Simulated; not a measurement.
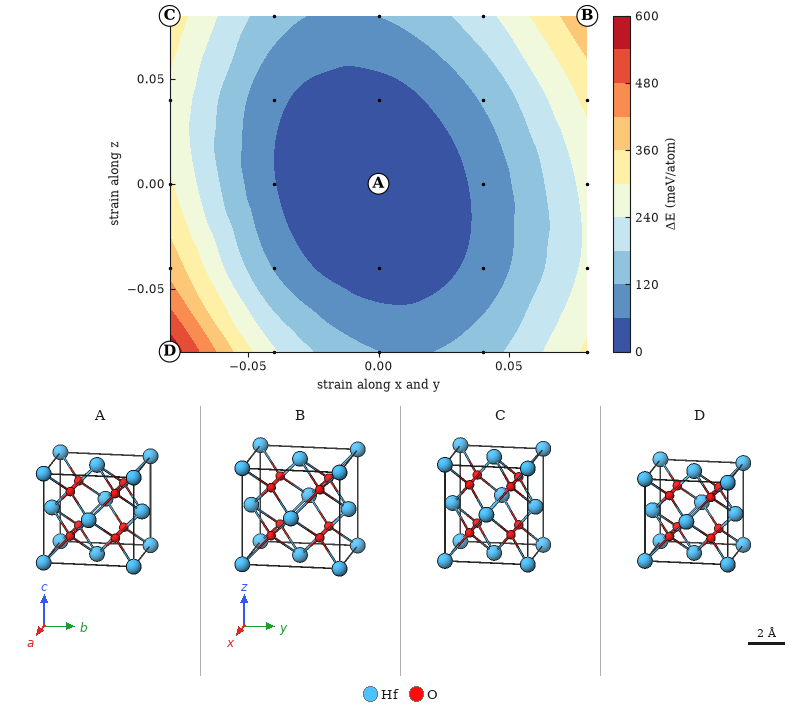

Energy scan for solid HfO₂ (Fm-3m), in which the cell is strained equally along x and y and separately along z, with the atoms kept at their fractional coordinates. x, y and z are the Cartesian axes of the input. The map is interpolated between the computed points (dots). The lettered frames are marked on it. The picture is a ball-and-stick view of the conventional cell (4 times the calculation's cell), seen slightly off an axis. Lengths and directions refer to the drawn axes.

The calculation used DFT PBE, scalar-relativistic, plane waves, PAW. Settings: plane-wave cutoff 420 eV; k-point mesh 8 × 8 × 8; occupations gaussian; smearing width 0.05 eV; no spin polarisation. Energies (free energies at the smearing named) are counted from the cell as listed in its source, which wasn't relaxed.

Where is the lowest point of the map, and what else does it tell?

Answer. In pairs of (strain along x and y; strain along z): the lowest computed point lies at (0.000, 0.000) (0 meV/atom), the highest at (−0.080, −0.080) (581 meV/atom). The valley is tilted: raising the in-plane strain is made harder by raising the strain along z. Over the ranges scanned the energy rises more along the first axis, the in-plane strain. The pressure runs from −35.5 GPa at (0.080, 0.080) to 97.5 GPa at (−0.080, −0.080). The frames lie at A (0.000, 0.000): 0 meV/atom, B (0.080, 0.080): 411 meV/atom, C (−0.080, 0.080): 334 meV/atom, D (−0.080, −0.080): 581 meV/atom.

Cost: 25 of the runs behind this (PBE single point; inputs of 3 atoms) took 0.88 to 2.6 s of wall time each (median 1.7 s), on one thread of Intel Xeon Platinum 8259CL (Skylake/Cascade Lake) or Intel Xeon Platinum 8488C (Sapphire Rapids). Launch command: `dft run input.yaml --threads 1 --pin off --max-ram 2560MiB --backend cpu --events-out ev --progress --plain --runs-dir out`. The hosts were shared with other jobs. The program was a development build.
